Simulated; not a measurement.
## What a change does: single-point calculation on TiAl

System: TiAl (Pm-3m, 6 atoms in the cell).
Method of the first run: DFT r2SCAN, scalar-relativistic, plane waves, PAW, no spin polarisation.

The structure derives from a Materials Project entry. Text and figures count atoms from 1; the logs count them from 0 in places.

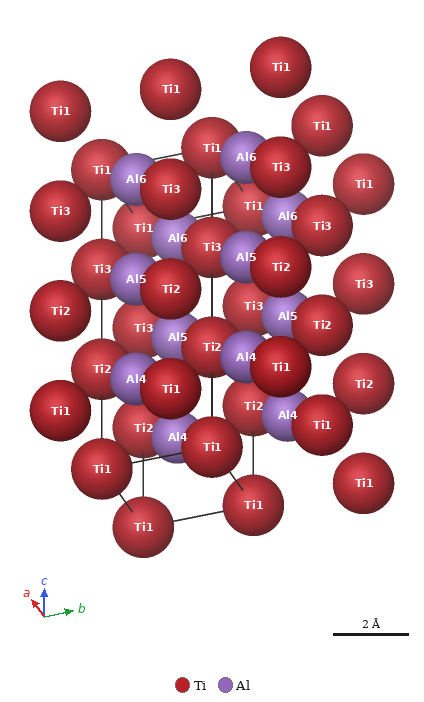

The structure as given in the input (spheres-only view of the cell of the calculation, repeated 2 × 2 × 1, seen at an oblique angle; atoms are numbered from 1 in the order of the input).

## The input, the first run
```yaml
crystal:
  lattice:
    - [0.0, -3.1713456453, 0.0]
    - [0.0, 0.0, -3.1713456453]
    - [9.5140369359, 0.0, 0.0]
  atoms:
    - { symbol: Ti, position: [1.0, 0.0, 0.0] }
    - { symbol: Ti, position: [1.0, 0.0, 0.3333333333] }
    - { symbol: Ti, position: [1.0, 0.0, 0.6666666667] }
    - { symbol: Al, position: [0.5, 0.5, 0.1666666667] }
    - { symbol: Al, position: [0.5, 0.5, 0.5] }
    - { symbol: Al, position: [0.5, 0.5, 0.8333333333] }
basis:
  ecutwfc: 500
kpoints:
  mp_grid: { grid: [19, 19, 7] }
hamiltonian:
  xc: r2scan
scf:
  occupations: { method: gaussian, width: 0.15 }
output:
  forces: true
  stress: true
  eigenvalues: true
  write_density: true
  write_potential: true
  elf: true
  volumetric_format: npy
```

Command:
```bash
dft run input.yaml --threads 2 --pin off --max-ram 5120MiB --backend cpu --events-out ev --progress --plain --runs-dir out
```

Hardware: 2 threads of Intel Xeon @ 2.50GHz (Skylake/Cascade Lake), 16 GiB of memory available, shared host.

## Output, shortened to warnings, some set-up lines, iterations and results (the first run)
```
Basis set: ecut = 500 eV, 2407 PW (Γ), exchange–correlation on 96×96×288 points (64 copies of the dense FFT grid, shifted against one another)
Symmetry: 48 space group operations
k-points: 220 of 2527
Initial density: superposition of atomic densities (neutral atoms: chi_scale 0, normalization atom), corrected by the library's trained network
[...]
SCF iter   1: F=—  HF=-9136.144544 eV  |F-HF|=—  |Δ(HF+E_count)|=         —  Δρ=8.93e-3  dr2=4.32e-2  dr2_τ=5.36e-2  ethr=1.77e-3  ⟨swp⟩=5.5  Hψ=27087  notcnv=0
SCF iter   2: F=—  HF=-9136.251106 eV  |F-HF|=—  |Δ(HF+E_count)|=   1.07e-1  Δρ=5.18e-3  dr2=1.63e-2  dr2_τ=8.50e-4  ethr=9.60e-5  ⟨swp⟩=2.0  Hψ=14118  notcnv=0  defer=68
SCF iter   3: F=—  HF=-9136.252001 eV  |F-HF|=—  |Δ(HF+E_count)|=   8.95e-4  Δρ=2.52e-3  dr2=4.72e-3  dr2_τ=1.01e-4  ethr=3.63e-5  ⟨swp⟩=1.3  Hψ=6887  notcnv=0  defer=68
SCF iter   4: F=—  HF=-9136.251745 eV  |F-HF|=—  |Δ(HF+E_count)|=   2.56e-4  Δρ=3.58e-4  dr2=1.26e-4  dr2_τ=4.24e-6  ethr=1.05e-5  ⟨swp⟩=2.0  Hψ=8414  notcnv=0  defer=68
SCF iter   5: F=—  HF=-9136.251720 eV  |F-HF|=—  |Δ(HF+E_count)|=   2.53e-5  Δρ=5.23e-5  dr2=2.02e-6  dr2_τ=1.50e-7  ethr=2.80e-7  ⟨swp⟩=2.6  Hψ=10399  notcnv=0  defer=68
SCF iter   6: F=—  HF=-9136.251715 eV  |F-HF|=—  |Δ(HF+E_count)|=   4.32e-6  Δρ=1.04e-5  dr2=8.19e-8  dr2_τ=6.05e-9  ethr=2.22e-10  ⟨swp⟩=7.5  Hψ=40417  notcnv=0
SCF iter   7: F=-9136.251715 eV  HF=-9136.251715 eV  |F-HF|=3.39e-9  |Δ(HF+E_count)|=   2.16e-8  Δρ=3.23e-6  dr2=9.32e-9  dr2_τ=4.20e-10  ethr=1.82e-10  ⟨swp⟩=4.9  Hψ=32049  …
SCF 1 converged in 7 iterations: F = -9136.251715 eV  dr2 = 9.32e-9
SCF converged after 7 iterations
Free energy (F): -9136.251715 eV
Harris-Foulkes:  -9136.251715 eV  (|F-HF|=3.39e-9)
Internal energy: -9136.185021 eV  (E = F + TS)
E sigma→0 (E₀):  -9136.218368 eV
Entropy (-TS):   -0.066695 eV (-11.116 meV/atom)
Fermi energy:    11.607687 eV
--- Per-component energies (eV) ---
  E_band       = -524.699959
  E_kinetic    = 891.471523
  E_local      = -3043.006044  (includes V_loc(G=0)·N_el)
  E_nonlocal   = 54.025274
  E_hartree    = 1294.787607
  E_xc         = -390.963035
  E_vxc        = -494.334796  (∫ρ·V_xc dr)
  E_paw        = -4591.685403  (= ΣΔE_a)
  E_vpaw       = -553.389613  (= ΣTr[D̂ρ^β])
  E_aug_tail   = 0.000275  (compensation charges beyond the density's cutoff)
  E_vtau       = 30.952339  (kinetic-family band-sum trace: ∫τ·v_τ [+ j·A + Jᵃ·Aᵃ] dr)
  E_ewald      = -3349.874521
  E_core_change = -0.940696  (= ΣΔE_core)
  E_smearing   = -0.066695  (= −TS)
  E_closure    = 0.000000  (closes the sum)
  Σ components = -9136.251715   (vs F -9136.251715, Δ=0.00e0)
--- Forces (eV/Å), atoms counted from 1 ---
  atom   1  Ti     0.00000000     0.00000000     0.00000000
  atom   2  Ti     0.00000000     0.00000000     0.00000000
  atom   3  Ti     0.00000000    -0.00000000     0.00000000
  atom   4  Al     0.00000000     0.00000000    -0.00000000
  atom   5  Al     0.00000000     0.00000000     0.00000000
  atom   6  Al     0.00000000     0.00000000     0.00000000
  max |Σ_I F_I| component: 5.85e-28 eV/Å
--- Stress (GPa, compression-positive) ---
        0.050994      -0.000000      -0.000000
       -0.000000       0.065213       0.000000
       -0.000000       0.000000       0.065213
  P = ⅓ Tr σ = 0.0605 GPa (0.605 kbar)
```

The input of the second run differs as follows (lines with − go, lines with + come):
```diff
-  mp_grid: { grid: [19, 19, 7] }
+  mp_grid: { grid: [19, 19, 7], shift: [0.5, 0.5, 0.5] }
+  dispersion: d3bjatm
-  write_density: true
-  write_potential: true
-  elf: true
-  volumetric_format: npy
```

What does this change do to the results?

The total energies belong to different models, so their difference says nothing on which is more stable or more accurate. The pressure goes from 0.06 to −1.50 GPa. The number of SCF iterations is the same. On the same kind of shared host the second run took about 0.62 times as long.

## Output, shortened to warnings, some set-up lines, iterations and results (the second run)
```
Basis set: ecut = 500 eV, 2407 PW (Γ), exchange–correlation on 96×96×288 points (64 copies of the dense FFT grid, shifted against one another)
Symmetry: 48 space group operations
k-points: 220 of 2527
Initial density: superposition of atomic densities (neutral atoms: chi_scale 0, normalization atom), corrected by the library's trained network
[...]
SCF iter   1: F=—  HF=-9137.291900 eV  |F-HF|=—  |Δ(HF+E_count)|=         —  Δρ=8.92e-3  dr2=4.30e-2  dr2_τ=5.36e-2  ethr=1.77e-3  ⟨swp⟩=5.6  Hψ=27191  notcnv=0
SCF iter   2: F=—  HF=-9137.398442 eV  |F-HF|=—  |Δ(HF+E_count)|=   1.07e-1  Δρ=5.18e-3  dr2=1.63e-2  dr2_τ=8.48e-4  ethr=9.57e-5  ⟨swp⟩=2.0  Hψ=14152  notcnv=0  defer=79
SCF iter   3: F=—  HF=-9137.399333 eV  |F-HF|=—  |Δ(HF+E_count)|=   8.91e-4  Δρ=2.51e-3  dr2=4.70e-3  dr2_τ=1.01e-4  ethr=3.63e-5  ⟨swp⟩=1.4  Hψ=6991  notcnv=0  defer=79
SCF iter   4: F=—  HF=-9137.399075 eV  |F-HF|=—  |Δ(HF+E_count)|=   2.59e-4  Δρ=3.57e-4  dr2=1.26e-4  dr2_τ=4.20e-6  ethr=1.04e-5  ⟨swp⟩=2.0  Hψ=8403  notcnv=0  defer=79
SCF iter   5: F=—  HF=-9137.399048 eV  |F-HF|=—  |Δ(HF+E_count)|=   2.65e-5  Δρ=5.18e-5  dr2=1.94e-6  dr2_τ=1.45e-7  ethr=2.80e-7  ⟨swp⟩=2.5  Hψ=10190  notcnv=0  defer=79
SCF iter   6: F=—  HF=-9137.399043 eV  |F-HF|=—  |Δ(HF+E_count)|=   4.91e-6  Δρ=1.03e-5  dr2=8.02e-8  dr2_τ=5.85e-9  ethr=2.22e-10  ⟨swp⟩=4.9  Hψ=26739  notcnv=0
SCF iter   7: F=-9137.399043 eV  HF=-9137.399043 eV  |F-HF|=3.33e-9  |Δ(HF+E_count)|=   2.17e-8  Δρ=3.18e-6  dr2=9.06e-9  dr2_τ=4.09e-10  ethr=1.78e-10  ⟨swp⟩=2.0  Hψ=20805  …
SCF 1 converged in 7 iterations: F = -9137.399043 eV  dr2 = 9.06e-9
SCF converged after 7 iterations
Free energy (F): -9137.399043 eV
Harris-Foulkes:  -9137.399043 eV  (|F-HF|=3.33e-9)
Internal energy: -9137.334083 eV  (E = F + TS)
E sigma→0 (E₀):  -9137.366563 eV
Entropy (-TS):   -0.064961 eV (-10.827 meV/atom)
Fermi energy:    11.608139 eV
--- Per-component energies (eV) ---
  E_band       = -524.697470
  E_kinetic    = 891.471443
  E_local      = -3043.016277  (includes V_loc(G=0)·N_el)
  E_nonlocal   = 54.027625
  E_hartree    = 1294.794232
  E_xc         = -390.962835
  E_vxc        = -494.334890  (∫ρ·V_xc dr)
  E_paw        = -4591.686918  (= ΣΔE_a)
  E_vpaw       = -553.392483  (= ΣTr[D̂ρ^β])
  E_aug_tail   = 0.000275  (compensation charges beyond the density's cutoff)
  E_vtau       = 30.952578  (kinetic-family band-sum trace: ∫τ·v_τ [+ j·A + Jᵃ·Aᵃ] dr)
  E_ewald      = -3349.874521
  E_disp       = -1.146411  (pairwise vdW)
  E_core_change = -0.940696  (= ΣΔE_core)
  E_smearing   = -0.064961  (= −TS)
  E_closure    = 0.000000  (closes the sum)
  Σ components = -9137.399043   (vs F -9137.399043, Δ=0.00e0)
--- Forces (eV/Å), atoms counted from 1 ---
  atom   1  Ti     0.00000000     0.00000000     0.00000000
  atom   2  Ti     0.00000000     0.00000000     0.00000000
  atom   3  Ti     0.00000000    -0.00000000     0.00000000
  atom   4  Al    -0.00000000    -0.00000000    -0.00000000
  atom   5  Al     0.00000000     0.00000000     0.00000000
  atom   6  Al     0.00000000     0.00000000     0.00000000
  max |Σ_I F_I| component: 8.58e-28 eV/Å
--- Stress (GPa, compression-positive) ---
       -1.489847      -0.000000      -0.000000
       -0.000000      -1.503863       0.000000
       -0.000000       0.000000      -1.503863
  P = ⅓ Tr σ = -1.4992 GPa (-14.992 kbar)
```

## The two runs side by side

```csv
quantity,the first run,the second run
outcome,converged,converged
free energy per atom (eV),−1522.7086,−1522.8998
"energy per atom, smearing taken to zero (eV)",−1522.7031,−1522.8944
gap on the mesh (eV),0.00,0.00
pressure (GPa),0.06,−1.50
largest force (eV/Å),0.000,0.000
SCF iterations,7,7
irreducible k-points,220,220
plane waves at Γ,2407,2407
wall time (shared host),64 s,40 s
```
